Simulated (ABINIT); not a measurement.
**Geometry relaxation of HfB₂ (part 1 of 3)**

The run: geometry relaxation of HfB₂ (P6/mmm, 3 atoms in the cell). Method and program: Kohn-Sham DFT of a periodic cell, PBEsol, JTH PAW PBE v2.0, no spin polarisation (ABINIT 10.8.3).

The structure derives from an entry of the Crystallography Open Database.

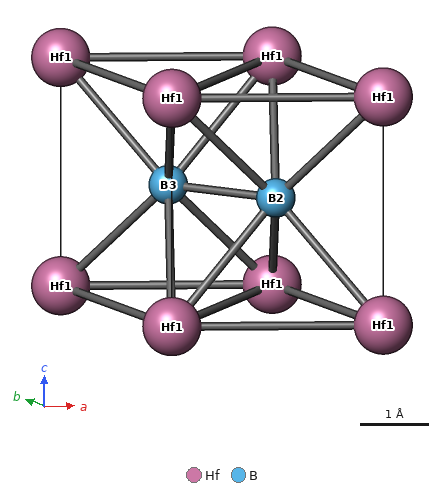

Fig. 1: The input geometry (ball-and-stick view of the cell of the calculation, seen at an oblique angle; atoms are numbered from 1 in the order of the input). Near neighbours in the crystal (not all of them lie inside the picture): Hf has 12 B at 2.51 Å and 6 Hf at 3.14 Å; B has 3 B at 1.81 Å and 6 Hf at 2.51 Å.

Key numbers:

| quantity | value |
| --- | --- |
| outcome | converged |
| space group (tolerance 0.01 Å) | P6/mmm (191) |
| electrons treated | 18 |
| free energy | −1521.5448 eV |
| Fermi energy | 2.965 eV |
| gap on the k-point mesh | none (metallic) |
| pressure | 0.00 GPa |
| final volume | 29.26 Å³ |
| largest force (length of the vector) at the end | under 0.001 eV/Å |
| final cell | a = 3.126 Å, b = 3.126 Å, c = 3.456 Å, α = 90.00°, β = 90.00°, γ = 120.00° |
| hardware | 1 thread of Intel Xeon (Sapphire Rapids), 32 GiB of memory available, shared host |

Remarks:

Spin–orbit coupling is left out, which matters for Hf.

Input:
```
# Pseudopotentials
pp_dirpath "./"
pseudos "Hf.GGA_PBE-JTH.xml, B.GGA_PBE-JTH.xml"

# Structure
acell 3*1.0
rprim
     5.9337400313     0.0000000000     0.0000000000
    -2.9668700157     5.1387696066     0.0000000000
     0.0000000000     0.0000000000     6.5762469137
ntypat 2
znucl 72 5
natom 3
typat 1 2 2
xcart
     0.0000000000     0.0000000000     0.0000000000
     1.5700000002     0.9064399225     1.7400000000
    -0.0000000002     1.8128798454     1.7400000000 Angstrom
chkprim 0
chksymtnons 0
tolsym 1.0e-6

# Plane-wave basis
ecut 19.0
pawecutdg 38.0
pawxcdev 0
pawovlp -1

# k points
kptopt 1
ngkpt 10 10 8
nshiftk 1
shiftk 0.0 0.0 0.0

# Exchange and correlation
ixc -116133

# Bands and occupations
nband 13
occopt 3
tsmear 0.05 eV

# SCF cycle
nstep 100
tolvrs 1.0e-9

# Output
iomode 3
prtwf 0
prtden 0
prteig 0
prtebands 0

# Relaxation
ionmov 2
ntime 60
tolmxf 0.0002
optcell 2
dilatmx 1.08
ecutsm 0.5
```

Launched with:
```bash
abinit run.abi > log 2>&1
```

What the program printed:
```
.Version 10.8.3 of ABINIT
 Symmetries : space group P6/m m m (#191); Bravais hP (primitive hexag.)
================================================================================
 Values of the parameters that define the memory need of the present run
     intxc =       0    ionmov =       2      iscf =      17    lmnmax =      18
     lnmax =       6     mgfft =      30  mpssoang =       3    mqgrid =    3001
     natom =       3  nloc_mem =       2    nspden =       1   nspinor =       1
    nsppol =       1      nsym =      24    n1xccc =       1    ntypat =       2
    occopt =       3   xclevel =       2
       mpw =        1016          nfft =       21870          nkpt =          70
 PAW method is used; the additional fine FFT grid is defined by:
   mgfftf=        40    nfftf =     51840
================================================================================
================================================================================

--------------------------------------------------------------------------------
------------- Echo of variables that govern the present computation ------------
--------------------------------------------------------------------------------
 -outvars: echo values of preprocessed input variables --------
            acell      1.0000000000E+00  1.0000000000E+00  1.0000000000E+00 Bohr
              amu      1.78490000E+02  1.08110000E+01
          chkprim           0
      chksymtnons           0
          dilatmx      1.08000000E+00
             ecut      1.90000000E+01 Hartree
           ecutsm      5.00000000E-01 Hartree
           ionmov           2
                       outvar_i_n : Printing only first  50 k-points.
              ixc     -116133
                       outvar_i_n : Printing only first  50 k-points.
         kptrlatt       10    0    0      0   10    0      0    0    8
          kptrlen      5.26099753E+01
            natom           3
            nband          13
            ngfft          27      27      30
          ngfftdg          36      36      40
             nkpt          70
            nstep         100
             nsym          24
            ntime          60
           ntypat           2
                       prtocc : prtvol=0, do not print more k-points.
           occopt           3
          optcell           2
        pawecutdg      3.80000000E+01 Hartree
          pawovlp     -1.0000000000E+00
         pawxcdev           0
           prtden           0
        prtebands           0
           prteig           0
            prtwf           0
            rprim      5.9337400313E+00  0.0000000000E+00  0.0000000000E+00
                      -2.9668700157E+00  5.1387696066E+00  0.0000000000E+00
                       0.0000000000E+00  0.0000000000E+00  6.5762469137E+00
          spgroup         191
           tolmxf      2.00000000E-04
           tolsym      1.00000000E-06
           tolvrs      1.00000000E-09
           tsmear      1.83746611E-03 Hartree
            typat      1  2  2
           useylm           1
                       outvars : Printing only first  50 k-points.
           xangst      0.0000000000E+00  0.0000000000E+00  0.0000000000E+00
                       1.5699999989E+00  9.0643992202E-01  1.7399999988E+00
                      -1.7639648523E-11  1.8128798440E+00  1.7399999988E+00
            xcart      0.0000000000E+00  0.0000000000E+00  0.0000000000E+00
                       2.9668700156E+00  1.7129232022E+00  3.2881234569E+00
                      -3.3334104665E-11  3.4258464044E+00  3.2881234569E+00
             xred      0.0000000000E+00  0.0000000000E+00  0.0000000000E+00
                       6.6666666667E-01  3.3333333333E-01  5.0000000000E-01
                       3.3333333333E-01  6.6666666667E-01  5.0000000000E-01
            znucl       72.00000    5.00000

================================================================================

 chkinp: Checking input parameters for consistency.

================================================================================
== DATASET  1 ==================================================================

--- !DatasetInfo
iteration_state: {dtset: 1, }
dimensions: {natom: 3, nkpt: 70, mband: 13, nsppol: 1, nspinor: 1, nspden: 1, mpw: 1016, }
cutoff_energies: {ecut:  19.0, pawecutdg:  38.0, }
electrons: {nelect:   1.80000000E+01, charge:   0.00000000E+00, occopt:   3.00000000E+00, tsmear:   1.83746611E-03, }
meta: {optdriver: 0, ionmov: 2, optcell: 2, iscf: 17, paral_kgb: 0, }
...

 Real(R)+Recip(G) space primitive vectors, cartesian coordinates (Bohr,Bohr^-1):
 R(1)=  5.9337400  0.0000000  0.0000000  G(1)=  0.1685278  0.0972996  0.0000000
 R(2)= -2.9668700  5.1387696  0.0000000  G(2)=  0.0000000  0.1945991  0.0000000
 R(3)=  0.0000000  0.0000000  6.5762469  G(3)=  0.0000000  0.0000000  0.1520624
 Unit cell volume ucvol=  2.0052373E+02 bohr^3
 Angles (23,13,12)=  9.00000000E+01  9.00000000E+01  1.20000000E+02 degrees

 Coarse grid specifications (used for wave-functions):

 getcut: wavevector=  0.0000  0.0000  0.0000  ngfft=  27  27  30
         ecut(hartree)=     22.162   => boxcut(ratio)=   2.06970

 Fine grid specifications (used for densities):

 getcut: wavevector=  0.0000  0.0000  0.0000  ngfft=  36  36  40
         ecut(hartree)=     44.323   => boxcut(ratio)=   2.02439

--- Pseudopotential description ------------------------------------------------
- pspini: atom type   1  psp file is ./Hf.GGA_PBE-JTH.xml
 Pseudopotential format is: paw10
 basis_size (lnmax)=  6 (lmn_size= 18), orbitals=   0   0   1   1   2   2
 Spheres core radius: rc_sph= 2.41119446
 Shapefunction is SIN type: shapef(r)=[sin(pi*r/rshp)/(pi*r/rshp)]**2
 Radius for shape functions =  2.41119446
 Compensation charge density is not taken into account in XC energy/potential

- pspini: atom type   2  psp file is ./B.GGA_PBE-JTH.xml
 Pseudopotential format is: paw10
 basis_size (lnmax)=  4 (lmn_size=  8), orbitals=   0   0   1   1
 Spheres core radius: rc_sph= 1.70616958
 Shapefunction is SIN type: shapef(r)=[sin(pi*r/rshp)/(pi*r/rshp)]**2
 Radius for shape functions =  1.40269776
 Compensation charge density is not taken into account in XC energy/potential

   1.82194203E+03                                ecore*ucvol(ha*bohr**3)
--------------------------------------------------------------------------------

================================================================================

=== [ionmov= 2] Broyden-Fletcher-Goldfarb-Shanno method (forces)
================================================================================

--- Iteration: ( 1/60) Internal Cycle: (1/1)
--------------------------------------------------------------------------------

---SELF-CONSISTENT-FIELD CONVERGENCE--------------------------------------------

--- !BeginCycle
iteration_state: {dtset: 1, itime: 1, icycle: 1, }
solver: {iscf: 17, nstep: 100, nline: 4, wfoptalg: 10, }
tolerances: {tolvrs: 1.00E-09, }
...

     iter   Etot(hartree)      deltaE(h)  residm     nres2
 ETOT  1  -55.358344692177    -5.536E+01 2.600E+00 4.914E+00
 ETOT  2  -55.917127962293    -5.588E-01 1.316E-01 3.939E-01
 ETOT  3  -55.915333400115     1.795E-03 5.319E-02 2.410E-02
 ETOT  4  -55.915527426723    -1.940E-04 1.052E-02 4.459E-03
 ETOT  5  -55.915527802431    -3.757E-07 7.593E-03 1.586E-04
 ETOT  6  -55.915527719707     8.272E-08 6.451E-03 4.411E-06
 ETOT  7  -55.915527742299    -2.259E-08 2.040E-03 2.894E-07
 ETOT  8  -55.915527742501    -2.017E-10 2.374E-03 3.612E-08
 ETOT  9  -55.915527742395     1.051E-10 2.035E-03 9.020E-10

 At SCF step    9       nres2   =  9.02E-10 < tolvrs=  1.00E-09 =>converged.

 Cartesian components of stress tensor (hartree/bohr^3)
  sigma(1 1)=  1.28352516E-04  sigma(3 2)=  0.00000000E+00
  sigma(2 2)=  1.28352515E-04  sigma(3 1)=  0.00000000E+00
  sigma(3 3)=  1.44810824E-04  sigma(2 1)=  4.42124634E-13

--- !ResultsGS
iteration_state: {dtset: 1, itime: 1, icycle: 1, }
comment   : Summary of ground state results
lattice_vectors:
- [  5.9337400,   0.0000000,   0.0000000, ]
- [ -2.9668700,   5.1387696,   0.0000000, ]
- [  0.0000000,   0.0000000,   6.5762469, ]
lattice_lengths: [   5.93374,    5.93374,    6.57625, ]
lattice_angles: [ 90.000,  90.000, 120.000, ] # degrees, (23, 13, 12)
lattice_volume:   2.0052373E+02
convergence: {deltae:  1.051E-10, res2:  9.020E-10, residm:  2.035E-03, diffor: null, }
etotal    :  -5.59155277E+01
entropy   :   0.00000000E+00
fermie    :   1.07167265E-01
cartesian_stress_tensor: # hartree/bohr^3
- [  1.28352516E-04,   4.42124634E-13,   0.00000000E+00, ]
- [  4.42124634E-13,   1.28352515E-04,   0.00000000E+00, ]
- [  0.00000000E+00,   0.00000000E+00,   1.44810824E-04, ]
pressure_GPa:  -3.9377E+00
xred      :
- [  0.0000E+00,   0.0000E+00,   0.0000E+00, Hf]
- [  6.6667E-01,   3.3333E-01,   5.0000E-01,  B]
- [  3.3333E-01,   6.6667E-01,   5.0000E-01,  B]
cartesian_forces: # hartree/bohr
- [  7.56309177E-30,  -4.36655307E-30,  -0.00000000E+00, ]
- [  7.56309177E-30,   6.11317430E-29,  -0.00000000E+00, ]
- [ -1.51261835E-29,  -5.67651899E-29,  -0.00000000E+00, ]
force_length_stats: {min:   8.73310614E-30, max:   6.15978113E-29, mean:   4.30256269E-29, }
...

 Integrated electronic density in atomic spheres:
 ------------------------------------------------
 Atom  Sphere_radius  Integrated_density
    1        2.41119          9.71173970
    2        1.70617          1.84716972
    3        1.70617          1.84716972

---OUTPUT-----------------------------------------------------------------------

 Cartesian coordinates (xcart) [bohr]
  0.00000000000000E+00  0.00000000000000E+00  0.00000000000000E+00
  2.96687001563333E+00  1.71292320220000E+00  3.28812345685000E+00
 -3.33341046650729E-11  3.42584640440000E+00  3.28812345685000E+00
 Reduced coordinates (xred)
  0.00000000000000E+00  0.00000000000000E+00  0.00000000000000E+00
  6.66666666666667E-01  3.33333333333333E-01  5.00000000000000E-01
  3.33333333333333E-01  6.66666666666667E-01  5.00000000000000E-01
 Cartesian forces (fcart) [Ha/bohr]; max,rms= 6.11317E-29 2.85222E-29 (free atoms)
  7.56309176829144E-30 -4.36655306822003E-30 -0.00000000000000E+00
  7.56309176829144E-30  6.11317429561843E-29 -0.00000000000000E+00
 -1.51261835365829E-29 -5.67651898879642E-29 -0.00000000000000E+00
 Gradient of E wrt nuclear positions in reduced coordinates (gred)
 -4.48774203859064E-29  4.48774203859064E-29 -0.00000000000000E+00
 -4.48774203859064E-29 -2.91703232508392E-28 -0.00000000000000E+00
  8.97548407718129E-29  2.46825812122485E-28  0.00000000000000E+00
 Scale of Primitive Cell (acell) [bohr]
  1.00000000000000E+00  1.00000000000000E+00  1.00000000000000E+00
 Real space primitive translations (rprimd) [bohr]
  5.93374003130000E+00  0.00000000000000E+00  0.00000000000000E+00
 -2.96687001570000E+00  5.13876960660000E+00  0.00000000000000E+00
  0.00000000000000E+00  0.00000000000000E+00  6.57624691370000E+00
 Unitary Cell Volume (ucvol) [Bohr^3]=  2.00523729286308E+02
 Angles (23,13,12)= [degrees]
  9.00000000000000E+01  9.00000000000000E+01  1.20000000000218E+02
 Lengths [Bohr]
  5.93374003130000E+00  5.93374003136097E+00  6.57624691370000E+00
 Stress tensor in cartesian coordinates (strten) [Ha/bohr^3]
  1.28352516103374E-04  4.42124633971525E-13  0.00000000000000E+00
  4.42124633971525E-13  1.28352515368926E-04  0.00000000000000E+00
  0.00000000000000E+00  0.00000000000000E+00  1.44810823977895E-04
 Total energy (etotal) [Ha]= -5.59155277423955E+01

--- Iteration: ( 2/60) Internal Cycle: (1/1)
--------------------------------------------------------------------------------

---SELF-CONSISTENT-FIELD CONVERGENCE--------------------------------------------

--- !BeginCycle
iteration_state: {dtset: 1, itime: 2, icycle: 1, }
solver: {iscf: 17, nstep: 100, nline: 4, wfoptalg: 10, }
tolerances: {tolvrs: 1.00E-09, }
...

     iter   Etot(hartree)      deltaE(h)  residm     nres2
 ETOT  1  -55.915874121278    -5.592E+01 1.586E+00 1.205E-01
 ETOT  2  -55.915730803288     1.433E-04 4.352E-02 2.869E-03
 ETOT  3  -55.915727177362     3.626E-06 1.836E-01 3.719E-04
 ETOT  4  -55.915726845472     3.319E-07 4.578E-03 1.038E-05
 ETOT  5  -55.915726851896    -6.424E-09 1.153E-02 3.808E-07
 ETOT  6  -55.915726850927     9.692E-10 5.273E-04 3.908E-08
 ETOT  7  -55.915726850820     1.073E-10 1.056E-03 5.011E-09
 ETOT  8  -55.915726850792     2.826E-11 1.624E-04 5.869E-10

 At SCF step    8       nres2   =  5.87E-10 < tolvrs=  1.00E-09 =>converged.

 Cartesian components of stress tensor (hartree/bohr^3)
  sigma(1 1)=  2.19978979E-05  sigma(3 2)=  0.00000000E+00
  sigma(2 2)=  2.19978972E-05  sigma(3 1)=  0.00000000E+00
  sigma(3 3)=  4.40332206E-05  sigma(2 1)=  4.51851929E-13

--- !ResultsGS
iteration_state: {dtset: 1, itime: 2, icycle: 1, }
comment   : Summary of ground state results
lattice_vectors:
- [  5.9108917,   0.0000000,   0.0000000, ]
- [ -2.9554459,   5.1189824,   0.0000000, ]
- [  0.0000000,   0.0000000,   6.5476776, ]
lattice_lengths: [   5.91089,    5.91089,    6.54768, ]
lattice_angles: [ 90.000,  90.000, 120.000, ] # degrees, (23, 13, 12)
lattice_volume:   1.9811799E+02
convergence: {deltae:  2.826E-11, res2:  5.869E-10, residm:  1.624E-04, diffor: null, }
etotal    :  -5.59157269E+01
entropy   :   0.00000000E+00
fermie    :   1.08527678E-01
cartesian_stress_tensor: # hartree/bohr^3
- [  2.19978979E-05,   4.51851929E-13,   0.00000000E+00, ]
- [  4.51851929E-13,   2.19978972E-05,   0.00000000E+00, ]
- [  0.00000000E+00,   0.00000000E+00,   4.40332206E-05, ]
pressure_GPa:  -8.6330E-01
xred      :
- [  8.4973E-31,  -8.4973E-31,   0.0000E+00, Hf]
- [  6.6667E-01,   3.3333E-01,   5.0000E-01,  B]
- [  3.3333E-01,   6.6667E-01,   5.0000E-01,  B]
cartesian_forces: # hartree/bohr
- [  3.79616330E-30,   1.97254431E-29,  -0.00000000E+00, ]
- [ -1.61336940E-29,   6.73952640E-29,  -0.00000000E+00, ]
- [  1.23375307E-29,  -8.71207071E-29,  -0.00000000E+00, ]
force_length_stats: {min:   2.00874080E-29, max:   8.79899555E-29, mean:   5.91256139E-29, }
...

 Integrated electronic density in atomic spheres:
 ------------------------------------------------
 Atom  Sphere_radius  Integrated_density
    1        2.41119          9.71839959
    2        1.70617          1.84635075
    3        1.70617          1.84635075

---OUTPUT-----------------------------------------------------------------------

 Cartesian coordinates (xcart) [bohr]
  7.53396951263534E-30 -4.34973932607799E-30  0.00000000000000E+00
  2.95544585872227E+00  1.70632746213204E+00  3.27383878083617E+00
 -3.32056118942385E-11  3.41265492426409E+00  3.27383878083617E+00
 Reduced coordinates (xred)
  8.49727347727613E-31 -8.49727347692691E-31  0.00000000000000E+00
  6.66666666666667E-01  3.33333333333333E-01  5.00000000000000E-01
  3.33333333333333E-01  6.66666666666667E-01  5.00000000000000E-01
 Cartesian forces (fcart) [Ha/bohr]; max,rms= 8.71207E-29 3.79300E-29 (free atoms)
  3.79616329742682E-30  1.97254431147919E-29 -0.00000000000000E+00
 -1.61336940140640E-29  6.73952639752558E-29 -0.00000000000000E+00
  1.23375307166372E-29 -8.71207070900477E-29 -0.00000000000000E+00
 Gradient of E wrt nuclear positions in reduced coordinates (gred)
 -2.24387101929532E-29 -8.97548407718129E-29 -0.00000000000000E+00
  9.53645183200512E-29 -3.92677428376681E-28 -0.00000000000000E+00
 -7.29258081270980E-29  4.82432269148494E-28 -0.00000000000000E+00
 Scale of Primitive Cell (acell) [bohr]
  5.91089171747775E+00  5.91089171753848E+00  6.54767756167235E+00
 Real space primitive translations (rprimd) [bohr]
  5.91089171747775E+00  0.00000000000000E+00  0.00000000000000E+00
 -2.95544585878868E+00  5.11898238639613E+00  0.00000000000000E+00
  0.00000000000000E+00  0.00000000000000E+00  6.54767756167235E+00
 Unitary Cell Volume (ucvol) [Bohr^3]=  1.98117994602617E+02
 Angles (23,13,12)= [degrees]
  9.00000000000000E+01  9.00000000000000E+01  1.20000000000218E+02
 Lengths [Bohr]
  5.91089171747775E+00  5.91089171753848E+00  6.54767756167235E+00
 Stress tensor in cartesian coordinates (strten) [Ha/bohr^3]
  2.19978979473789E-05  4.51851929166109E-13  0.00000000000000E+00
  4.51851929166109E-13  2.19978971967502E-05  0.00000000000000E+00
  0.00000000000000E+00  0.00000000000000E+00  4.40332205999261E-05
 Total energy (etotal) [Ha]= -5.59157268507916E+01

 Difference of energy with previous step (new-old):
           Absolute (Ha)=-1.99108E-04
           Relative     =-3.56087E-06

--- Iteration: ( 3/60) Internal Cycle: (1/1)
```
